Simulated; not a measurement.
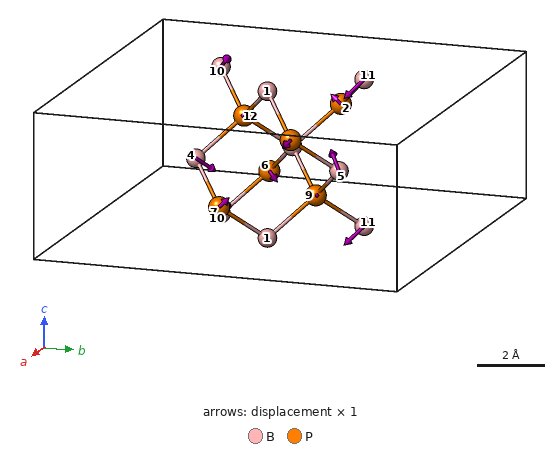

A relaxation of a wire of composition BP. The starting structure is drawn; purple arrows show the displacements (the part carried along by the change of the cell is left out), at their true length.

A ball-and-stick model of the cell of the calculation, with the vacuum cut short, seen slightly off an axis.

Case: wire along [0 0 1], 12 atoms a period.

These are results of DFT PBE, scalar-relativistic, plane waves, PAW, not measurements.

Input
```yaml
crystal:
  lattice:
    - [13.5, 0.0, 0.0]
    - [0.0, 13.8, 0.0]
    - [0.0, 0.0, 4.5483038457]
  atoms:
    - { symbol: B, position: [0.584227849, 0.5, 0.0], spin: 0.3 }
    - { symbol: P, position: [0.331544302, 0.5823968088, 0.75], spin: 0.3 }
    - { symbol: P, position: [0.668455698, 0.5823968088, 0.75], spin: 0.3 }
    - { symbol: B, position: [0.584227849, 0.3352063824, 0.5], spin: 0.3 }
    - { symbol: B, position: [0.584227849, 0.6647936176, 0.5], spin: 0.3 }
    - { symbol: P, position: [0.331544302, 0.4176031912, 0.25], spin: 0.3 }
    - { symbol: P, position: [0.668455698, 0.4176031912, 0.25], spin: 0.3 }
    - { symbol: B, position: [0.415772151, 0.5, 0.5], spin: 0.3 }
    - { symbol: P, position: [0.5, 0.5823968088, 0.25], spin: 0.3 }
    - { symbol: B, position: [0.415772151, 0.3352063824, 0.0], spin: 0.3 }
    - { symbol: B, position: [0.415772151, 0.6647936176, 0.0], spin: 0.3 }
    - { symbol: P, position: [0.5, 0.4176031912, 0.75], spin: 0.3 }
basis:
  ecutwfc: 420
kpoints:
  mp_grid: { grid: [1, 1, 7] }
hamiltonian:
  xc: pbe
scf:
  occupations: { method: gaussian, width: 0.05 }
output:
  forces: true
  stress: true
  eigenvalues: true
  populations: true
  write_density: true
  write_potential: true
  elf: true
  volumetric_format: npy
magnetization:
  spin_polarized: true
relax:
  adjacent_minimum: "off"
  f_tol: 0.02
  max_steps: 45
  cell: { fix: [a, b, alpha, beta, gamma], stress_tol: 0.03 }
```

Run as
```bash
dft run input.yaml --threads 4 --pin off --max-ram 11264MiB --backend cpu --events-out ev --progress --plain --runs-dir out
```

Q: Describe the change and its energy.

A: The largest moves relative to the centre of the atoms, 0.89 Å, are those of B4, B5, B10 and B11. By element the largest moves are B 0.89 Å, P 0.45 Å. Along the periodic axis the drawn cell goes c 4.548 → 4.625 Å (+1.7 %). Among the contacts that change: B4–B10 3.216 → 1.737 Å, P2–P6 3.216 → 2.359 Å, B10–P12 1.969 → 1.852 Å, B1–P12 1.969 → 2.082 Å. Among the angles between lasting bonds that change: B4–P12–B10 109.5° → 145.6°, B1–P12–B10 109.5° → 81.8°, B1–P3–B5 109.5° → 85.5°. The energy falls by 7.775 eV per cell of the calculation in 11 accepted moves (14 points after the start). The largest force component goes from 3.1 to 0.01 eV/Å. The line search rejected the trial steps at points 7, 11 of the run, counted from 0. At 1 point the geometry stayed and the basis and grid were re-selected for the new cell (energy shift of 2.2 meV per cell of the calculation at most each time). The program noted that the starting moments weren't kept.

Time and hardware: the PBE cell relaxation behind this (12 atoms in its input) took 75 s of wall time on 4 threads of AMD EPYC 9R45 (Zen 5), with a peak memory of 1.3 GiB. The host was shared, and the program was a development build.
